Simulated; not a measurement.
Geometry relaxation of BiTe

BiTe (2 atoms in the cell), computed with DFT r2SCAN, scalar-relativistic, plane waves, PAW, no spin polarisation.

The structure derives from an entry of the Crystallography Open Database.

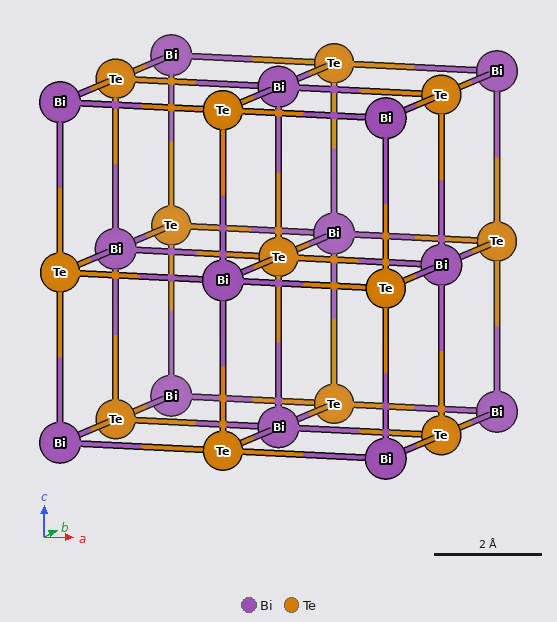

Figure 1. The structure as given in the input (ball-and-stick view of the cell 4 times as large as that of the calculation, set on its symmetry axes, seen slightly off an axis). Near neighbours in the crystal (not all of them lie inside the picture): Bi has 6 Te at 3.23 to 3.24 Å; Te has 6 Bi at 3.23 to 3.24 Å.

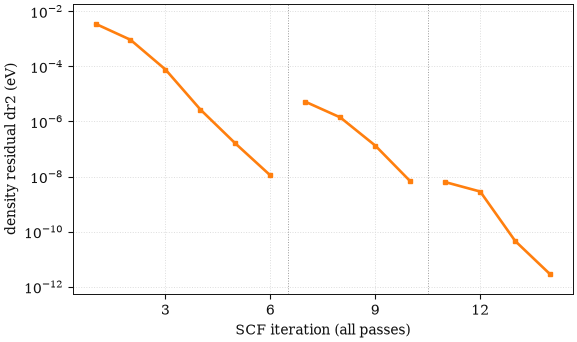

Figure 2. Convergence of the self-consistent field: density residual dr2 against the SCF iteration. The dotted lines part the SCF passes of the relaxation: geometry steps, rejected trials and re-solves on a re-selected basis. The passes take 6, 4 and 4 iterations.

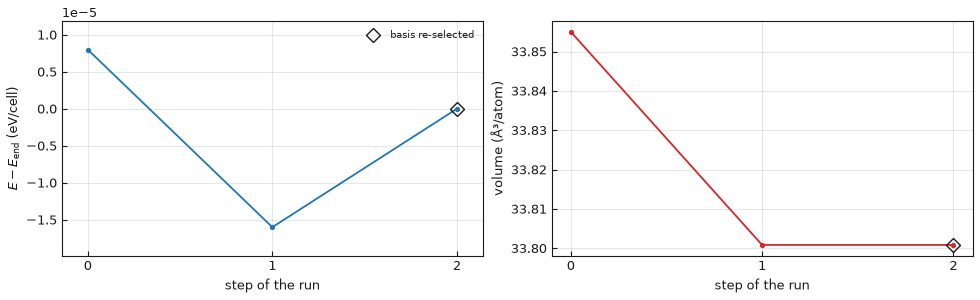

Figure 3. Progress of the relaxation, step by step (the first geometry is step 0 here and step 1 in the log). No atom moves by more than 0.005 Å relative to the cell. The volume changes by −0.2 %, with a = b = c 6.470 → 6.467 Å (−0.1 %). The space group stays Fm-3m (No. 225). After 1 geometry step the energy has fallen by next to nothing (0.0 meV per cell of the calculation). All forces vanish by symmetry, so only the cell relaxes. Pressure: −0.05 GPa at the start and 0.03 GPa at the end. A last SCF at the same geometry on a re-selected plane-wave basis shifts the energy by +0.0 meV per cell of the calculation.

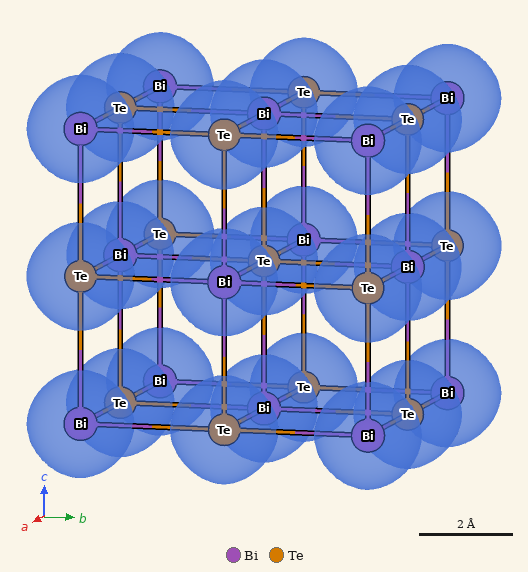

Figure 4. Isosurface of the valence electron density at 0.4 e/Å³ (blue), seen slightly off an axis. Sticks mark near contacts. The outline is the cell set on symmetry axes. At this value the density breaks into separate islands; it holds about 75 % of the electrons treated as valence (semicore included). It is pinched off along the Bi–Te (3.23 Å) contacts. On the grid the lowest density along these lines, outside the cores, is 0.22 e/Å³ (Bi–Te, 3.23 Å). In a PAW calculation such maps are meaningful between the atoms, not at the nuclei.

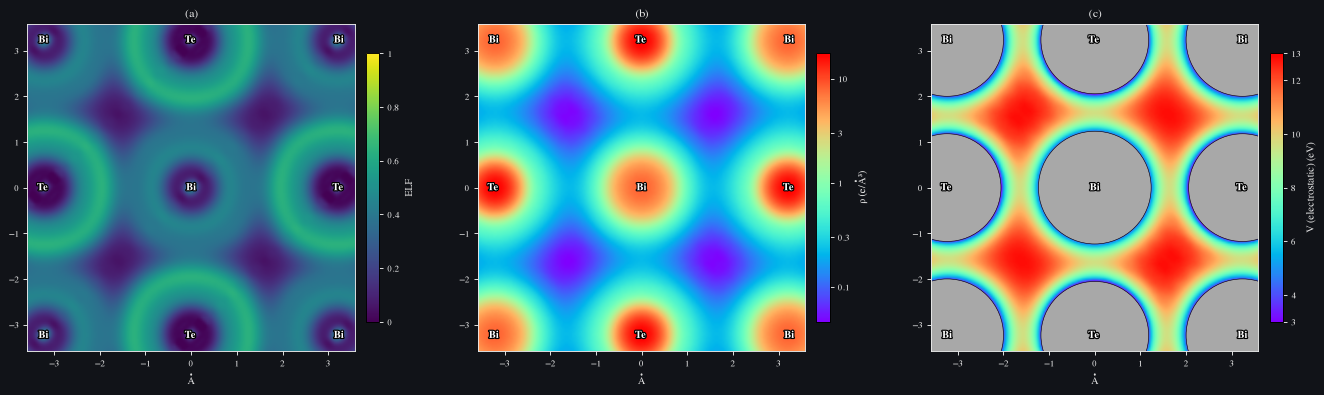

Figure 5. (a) electron localisation function; (b) valence charge density (pseudo); (c) electrostatic potential (local pseudopotential plus Hartree) felt by an electron on the (001) plane of the conventional cell. Grey discs, where drawn, cover atomic cores. The section cuts through Bi and Te sites. Bi–Te (3.23 Å): ρ at the midpoint is about 0.22 e/Å³; the ELF peaks at about 0.65 in the valence shell of Te, 1.3 Å from its nucleus, and drops to about 0.40 between the two atoms. Away from the nuclei the density in this plane falls to 0.05 e/Å³ at its lowest. The strong features right at Bi lie inside the PAW spheres (semicore, d or f shells) and say nothing about bonding. Outside the cores the potential energy rises away from the atoms and is highest about 2.3 Å from the nearest atoms; outside the discs it spans about 9 eV, and its zero is arbitrary.

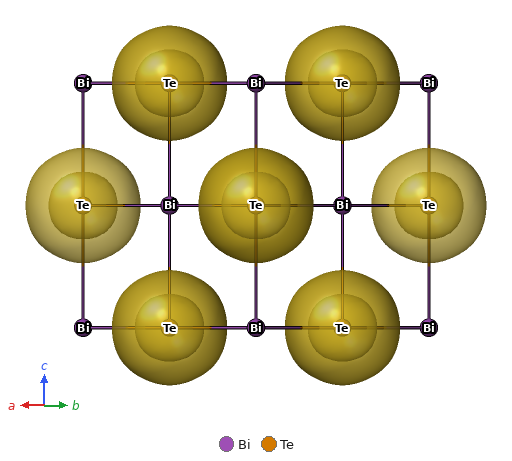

Figure 6. Isosurface of the ELF at 0.5 (yellow), seen along [110]. Only the valence region is drawn (cores and ρ < 0.01 e/Å³ removed). Sticks mark near contacts. The outline is the cell set on symmetry axes. Values along the shortest contacts: Bi–Te (3.23 Å): the ELF peaks at about 0.65 in the valence shell of Te, 1.3 Å from its nucleus, and drops to about 0.40 between the two atoms.

The input and output of the run follow.

## Input file
```yaml
crystal:
  lattice:
    - [0.0, 3.235, 3.235]
    - [3.235, 0.0, 3.235]
    - [3.235, 3.235, 0.0]
  atoms:
    - { symbol: Bi, position: [0.0, 0.0, 0.0] }
    - { symbol: Te, position: [0.5, 0.5, 0.5] }
basis:
  ecutwfc: 500
kpoints:
  mp_grid: { grid: [12, 12, 12] }
hamiltonian:
  xc: r2scan
scf:
  occupations: { method: gaussian, width: 0.1 }
output:
  forces: true
  stress: true
  eigenvalues: true
  write_density: true
  write_potential: true
  elf: true
  volumetric_format: npy
relax:
  adjacent_minimum: "off"
  f_tol: 0.005
  max_steps: 80
  cell: { stress_tol: 0.05 }
```

Run as:
```bash
dft run input.yaml --threads 1 --pin off --max-ram 2560MiB --backend cpu --events-out ev --progress --plain --runs-dir out
```

## What the program printed
```
Engine: dft, aarch64-unknown-linux-gnu
Pseudopotentials: kind: paw
Pseudopotential: Bi, paw, valence charge 15, recommended cutoff 500 eV (meta_gga), Bi.paw
Pseudopotential: Te, paw, valence charge 16, recommended cutoff 500 eV (meta_gga), Te.paw
Functional definition: r2SCAN
  parameter k0 = 0.174
  parameter k1 = 0.065
  parameter a1 = 4.9479
  exchange = r2scan_x(k0 = k0, k1 = k1, a1 = a1)
  correlation = r2scan_c
Crystal: 2 atoms, lattice volume = 67.710 Å³
Basis set: ecut = 500 eV, 1759 PW (Γ), exchange–correlation on 144×144×144 points (64 copies of the dense FFT grid, shifted against one another)
Bands: 20, of which v1, the nominal top of the filled ones, is band 16 counted from 1 (15 counted from 0)
Symmetry: 48 space group operations
Space group: Fm-3m (ITA 225), of the structure as read, at distance tolerance 4.1e-5 Å
k-points: 72 of 1728
Non-local potential: Bi, projectors of the file, l = 0: 2, l = 1: 2, l = 2: 2, l = 3: 2
Non-local potential: Te, projectors of the file, l = 0: 2, l = 1: 2, l = 2: 2, l = 3: 2
PAW form: soft (Blöchl's): semilocal exchange-correlation on the pseudo side does not see the compensation charge
PAW frozen core: Bi, regenerated for the run's functional (the file was generated under x = pbe(κ = 0.804, μ = 0.2195149727645171), c = pbe(β = 0.06672455060314922))
PAW frozen core: Te, regenerated for the run's functional (the file was generated under x = pbe(κ = 0.804, μ = 0.2195149727645171), c = pbe(β = 0.06672455060314922))
PAW one-centre angular grid: Bi, 590 points (default); XC on 160 Gauss nodes
PAW one-centre angular grid: Te, 590 points (default); XC on 160 Gauss nodes
Initial density: superposition of atomic densities (neutral atoms: chi_scale 0, normalization atom), corrected by the library's trained network
Initial wavefunctions: pseudopotential atomic-orbital guess
Functional: x = r2scan, c = r2scan; τ floored in thin density (d = 2e-4 eV/Å³)
SCF iter   1: F=—  HF=-19405.982691 eV  |F-HF|=—  |Δ(HF+E_count)|=         —  Δρ=2.62e-3  dr2=3.51e-3  dr2_τ=5.55e-4  ethr=1.77e-3  ⟨swp⟩=6.4  Hψ=7890  notcnv=0
preconditioner: auto → LDOS  [metal: Δε(μ)=0.034 eV  Ē_g=9.984 eV  σ=0.100 eV  W_gap=0.18  n_scr=14 (ndim 8)  ℏωp=15.0 eV  f_vac=0.012  D(μ)=1.09/eV (n_scr^D=8)  β→1.0]
SCF iter   2: F=—  HF=-19405.990714 eV  |F-HF|=—  |Δ(HF+E_count)|=   8.02e-3  Δρ=1.07e-3  dr2=9.21e-4  dr2_τ=9.08e-6  ethr=1.13e-5  ⟨swp⟩=2.1  Hψ=3082  notcnv=0  defer=35
SCF iter   3: F=—  HF=-19405.990537 eV  |F-HF|=—  |Δ(HF+E_count)|=   1.77e-4  Δρ=3.29e-4  dr2=7.69e-5  dr2_τ=9.18e-7  ethr=2.97e-6  ⟨swp⟩=2.0  Hψ=2168  notcnv=0  defer=35
SCF iter   4: F=—  HF=-19405.990559 eV  |F-HF|=—  |Δ(HF+E_count)|=   2.20e-5  Δρ=5.59e-5  dr2=2.70e-6  dr2_τ=1.11e-7  ethr=2.48e-7  ⟨swp⟩=2.0  Hψ=2167  notcnv=0  defer=35
SCF iter   5: F=—  HF=-19405.990561 eV  |F-HF|=—  |Δ(HF+E_count)|=   1.50e-6  Δρ=1.64e-5  dr2=1.59e-7  dr2_τ=6.21e-9  ethr=8.70e-9  ⟨swp⟩=2.0  Hψ=2523  notcnv=0  defer=35
SCF iter   6: F=-19405.990561 eV  HF=-19405.990561 eV  |F-HF|=5.10e-9  |Δ(HF+E_count)|=   5.18e-9  Δρ=3.21e-6  dr2=1.10e-8  dr2_τ=2.91e-10  ethr=3.23e-10  ⟨swp⟩=12.9  Hψ=12843  notcnv=0
SCF 1 converged in 6 iterations: F = -19405.990561 eV  dr2 = 1.10e-8
  greatest PAW one-centre occupation: 0.997 electrons in one spin orbital (limit 2), on the Te atom at site 1 (counted from 0), in its partial waves of l = 2
relax step   1: F+E_penalty+E_count = -19405.99056070 eV  Δ(F+E_penalty+E_count) = +0.000e0 eV  max|allowed force component| = 2.419e-29 eV/Å  Δτ_max = 0.0000 Å  P = -0.053 GPa  Ω = 67.710 Å³  (6 SCF iters, dr2 threshold 1.00e-7 eV, accepted)
Crystal: 2 atoms, lattice volume = 67.602 Å³
Initial density: handed on by an earlier stage of this run
Initial wavefunctions: those handed on with the density
iter 1 solved again at ethr=2.14e-8 eV; its pass at ethr=3.10e-3 eV (dr2=6.62e-6 eV) is discarded
SCF iter   1: F=—  HF=-19405.990531 eV  |F-HF|=—  |Δ(HF+E_count)|=         —  Δρ=5.38e-5  dr2=5.20e-6  dr2_τ=2.07e-5  ethr=2.14e-8  ⟨swp⟩=3.0  Hψ=8879  notcnv=0
preconditioner: auto → LDOS  [metal: Δε(μ)=0.032 eV  Ē_g=9.985 eV  σ=0.100 eV  W_gap=0.18  n_scr=14 (ndim 8)  ℏωp=15.0 eV  f_vac=0.013  D(μ)=1.10/eV (n_scr^D=8)  β→1.0]
SCF iter   2: F=—  HF=-19405.990585 eV  |F-HF|=—  |Δ(HF+E_count)|=   5.36e-5  Δρ=2.85e-5  dr2=1.40e-6  dr2_τ=4.75e-8  ethr=1.68e-8  ⟨swp⟩=2.3  Hψ=2200  notcnv=0
SCF iter   3: F=—  HF=-19405.990584 eV  |F-HF|=—  |Δ(HF+E_count)|=   1.81e-7  Δρ=1.00e-5  dr2=1.33e-7  dr2_τ=1.23e-9  ethr=4.52e-9  ⟨swp⟩=2.0  Hψ=1739  notcnv=0
SCF iter   4: F=-19405.990585 eV  HF=-19405.990585 eV  |F-HF|=4.50e-9  |Δ(HF+E_count)|=   2.44e-8  Δρ=3.95e-6  dr2=6.76e-9  dr2_τ=2.37e-10  ethr=2.31e-11  ⟨swp⟩=8.3  Hψ=10793  notcnv=0
SCF 2 converged in 4 iterations: F = -19405.990585 eV  dr2 = 6.76e-9
relax step   2: F+E_penalty+E_count = -19405.99058450 eV  Δ(F+E_penalty+E_count) = -2.380e-5 eV  max|allowed force component| = 1.072e-29 eV/Å  Δτ_max = 0.0000 Å  P = +0.028 GPa  Ω = 67.602 Å³  energy of the carried Pulay correction = +1.529e-5 eV  (4 SCF iters, dr2 threshold 7.15e-9 eV, accepted)
Initial wavefunctions: pseudopotential atomic-orbital guess (no wavefunctions were taken with the density)
iter 1 solved again at ethr=5.44e-8 eV; its pass at ethr=3.10e-3 eV (dr2=1.69e-5 eV) is discarded
SCF iter   1: F=—  HF=-19405.990572 eV  |F-HF|=—  |Δ(HF+E_count)|=         —  Δρ=3.90e-6  dr2=6.30e-9  dr2_τ=1.47e-9  ethr=5.44e-8  ⟨swp⟩=3.8  Hψ=12648  notcnv=0
preconditioner: auto → LDOS  [metal: Δε(μ)=0.032 eV  Ē_g=9.983 eV  σ=0.100 eV  W_gap=0.18  n_scr=14 (ndim 8)  ℏωp=15.0 eV  f_vac=0.013  D(μ)=1.10/eV (n_scr^D=8)  β→1.0]
SCF iter   2: F=—  HF=-19405.990569 eV  |F-HF|=—  |Δ(HF+E_count)|=   3.56e-6  Δρ=1.95e-6  dr2=2.86e-9  dr2_τ=2.91e-11  ethr=2.03e-11  ⟨swp⟩=3.3  Hψ=3382  notcnv=0
SCF iter   3: F=—  HF=-19405.990569 eV  |F-HF|=—  |Δ(HF+E_count)|=   1.47e-9  Δρ=2.89e-7  dr2=4.59e-11  dr2_τ=4.45e-12  ethr=9.22e-12  ⟨swp⟩=2.0  Hψ=2198  notcnv=0
SCF iter   4: F=-19405.990569 eV  HF=-19405.990569 eV  |F-HF|=3.64e-12  |Δ(HF+E_count)|=  2.18e-11  Δρ=5.55e-8  dr2=2.84e-12  dr2_τ=1.81e-13  ethr=1.00e-12  ⟨swp⟩=8.3  Hψ=8383  notcnv=0
SCF 3 converged in 4 iterations: F = -19405.990569 eV  dr2 = 2.84e-12
relax step   3: F+E_penalty+E_count = -19405.99056863 eV  Δ(F+E_penalty+E_count) = +1.587e-5 eV  max|allowed force component| = 4.339e-30 eV/Å  Δτ_max = 0.0000 Å  P = +0.028 GPa  Ω = 67.602 Å³  stress off target by 2.82e-2 GPa  SCF on the basis re-selected at this cell (its energy is not comparable with the rows above)  (4 SCF iters)
basis re-selected at this cell: Δ(F+E_penalty+E_count) = +1.587e-5 eV, ΔP = -0.000 GPa vs the last step (what re-selecting the basis moved, of the pressure what is left beyond the Pulay correction that the steps carried, after the strain that the cell walked since its last selection, with what the two solves' SCF thresholds leave and, on support functions, any second-order correction that the steps lacked; it is no measure of the basis error at this ecutwfc). This SCF's stress stands 2.82e-2 GPa from its target on what of the cell is left free (relax.cell.stress_tol is 5.00e-2 GPa) and its largest allowed force component is 4.34e-30 eV/Å (relax.f_tol is 5.00e-3 eV/Å): within both
SCF converged after 4 iterations
Free energy (F): -19405.990569 eV
Harris-Foulkes:  -19405.990569 eV  (|F-HF|=3.64e-12)
Internal energy: -19405.985081 eV  (E = F + TS)
E sigma→0 (E₀):  -19405.987825 eV
Entropy (-TS):   -0.005488 eV (-2.744 meV/atom)
Fermi energy:    9.799111 eV
--- Per-component energies (eV) ---
  E_band       = -386.375284
  E_kinetic    = 480.342463
  E_local      = -2759.826689  (includes V_loc(G=0)·N_el)
  E_nonlocal   = 251.203654
  E_hartree    = 1289.410631
  E_xc         = -255.679481
  E_vxc        = -267.759946  (∫ρ·V_xc dr)
  E_paw        = -15374.819327  (= ΣΔE_a)
  E_vpaw       = -686.833075  (= ΣTr[D̂ρ^β])
  E_aug_tail   = -0.000281  (compensation charges beyond the density's cutoff)
  E_vtau       = 17.677379  (kinetic-family band-sum trace: ∫τ·v_τ [+ j·A + Jᵃ·Aᵃ] dr)
  E_ewald      = -3037.776453
  E_core_change = 1.160403  (= ΣΔE_core)
  E_smearing   = -0.005488  (= −TS)
  E_closure    = 0.000000  (closes the sum)
  Σ components = -19405.990569   (vs F -19405.990569, Δ=0.00e0)
--- Forces (eV/Å), atoms counted from 1 ---
  atom   1  Bi    -0.00000000     0.00000000    -0.00000000
  atom   2  Te     0.00000000     0.00000000    -0.00000000
  max |Σ_I F_I| component: 3.94e-30 eV/Å
--- Stress (GPa, compression-positive) ---
        0.028170      -0.000000      -0.000000
       -0.000000       0.028170      -0.000000
       -0.000000       0.000000       0.028170
  P = ⅓ Tr σ = 0.0282 GPa (0.282 kbar)
--- Band table (eV; the first three rows and the last of 72) ---
  k-point 0: bands = ["-28.4605", "-28.4605", "-28.4576", "-28.4576", "-28.4576", "-14.2097", "-14.2097", "-14.2066", "-14.2066", "-14.2066", "-4.3671", "1.5069", "6.9818", "6.9818", "6.9818", "12.0370", "12.0370", "12.0370", "14.8080", "14.8080"]
  k-point 1: bands = ["-28.4605", "-28.4605", "-28.4576", "-28.4576", "-28.4576", "-14.2100", "-14.2100", "-14.2064", "-14.2062", "-14.2062", "-4.3012", "1.3252", "7.0048", "7.0048", "7.0712", "11.7437", "11.7671", "11.7671", "14.7034", "14.9385"]
  k-point 2: bands = ["-28.4604", "-28.4604", "-28.4576", "-28.4575", "-28.4575", "-14.2112", "-14.2112", "-14.2061", "-14.2050", "-14.2050", "-4.1047", "0.8374", "7.0763", "7.0763", "7.2903", "11.0991", "11.1485", "11.1485", "14.6782", "15.3180"]
  k-point 71: bands = ["-28.4606", "-28.4601", "-28.4573", "-28.4573", "-28.4567", "-14.2218", "-14.2105", "-14.2031", "-14.2031", "-14.1957", "-1.9184", "-1.5023", "4.5160", "4.5160", "8.0616", "9.5393", "13.9715", "13.9715", "15.2692", "15.2692"]
--- Relaxed structure (2 steps of the walk, 2 accepted, 1 SCFs on fresh bases) ---
  F+E_penalty+E_count = -19405.99056863 eV   max|allowed force component| = 4.339e-30 eV/Å   (the final SCF, on the basis selected at the relaxed cell)
  cell:  # Å, volume = 67.6017 Å³
    - [4.9663581317505e-39, 3.233274049864922, 3.233274049864922]
    - [3.233274049864922, -1.6559959106910668e-34, 3.233274049864922]
    - [3.233274049864922, 3.233274049864922, -6.368718405306314e-35]
  atoms:
    - { symbol: Bi, position: [2.9069412075976204e-37, -3.2945333686106365e-37, -4.8449020126627e-37] }
    - { symbol: Te, position: [0.5, 0.5, 0.5] }
```

## Trajectory as extended XYZ (Å, eV, eV/Å), 3 frames, from step=1 to step=3
```
2
Lattice="0.0000 3.2350 3.2350 3.2350 0.0000 3.2350 3.2350 3.2350 0.0000" Properties=species:S:1:pos:R:3:forces:R:3 step=1 energy=-19405.99056 pressure_GPa=-0.05
Bi    0.0000    0.0000    0.0000    0.0000   0.0000   0.0000
Te    3.2350    3.2350    3.2350    0.0000   0.0000   0.0000
2
Lattice="0.0000 3.2333 3.2333 3.2333 0.0000 3.2333 3.2333 3.2333 0.0000" Properties=species:S:1:pos:R:3:forces:R:3 step=2 energy=-19405.99058 pressure_GPa=0.03
Bi    0.0000    0.0000    0.0000    0.0000   0.0000   0.0000
Te    3.2333    3.2333    3.2333    0.0000   0.0000   0.0000
2
Lattice="0.0000 3.2333 3.2333 3.2333 0.0000 3.2333 3.2333 3.2333 0.0000" Properties=species:S:1:pos:R:3:forces:R:3 step=3 energy=-19405.99057 pressure_GPa=0.03
Bi    0.0000    0.0000    0.0000    0.0000   0.0000   0.0000
Te    3.2333    3.2333    3.2333    0.0000   0.0000   0.0000
```

## Results in brief

- outcome: converged
- space group (tolerance 0.01 Å): Fm-3m (225)
- electrons treated: 31
- free energy: −19405.9906 eV
- Fermi energy: 9.799 eV
- gap on the k-point mesh: none (metallic)
- pressure: 0.03 GPa
- final volume: 67.60 Å³
- largest force (length of the vector) at the end: under 0.001 eV/Å
- final cell: a = 4.573 Å, b = 4.573 Å, c = 4.573 Å, α = 60.00°, β = 60.00°, γ = 60.00°
- hardware: 1 thread of Arm Neoverse V2, 24 GiB of memory available, shared host
- wall time: 36 s
- peak memory: 0.63 GiB

## Remarks

Spin–orbit coupling is left out, which matters for Bi.
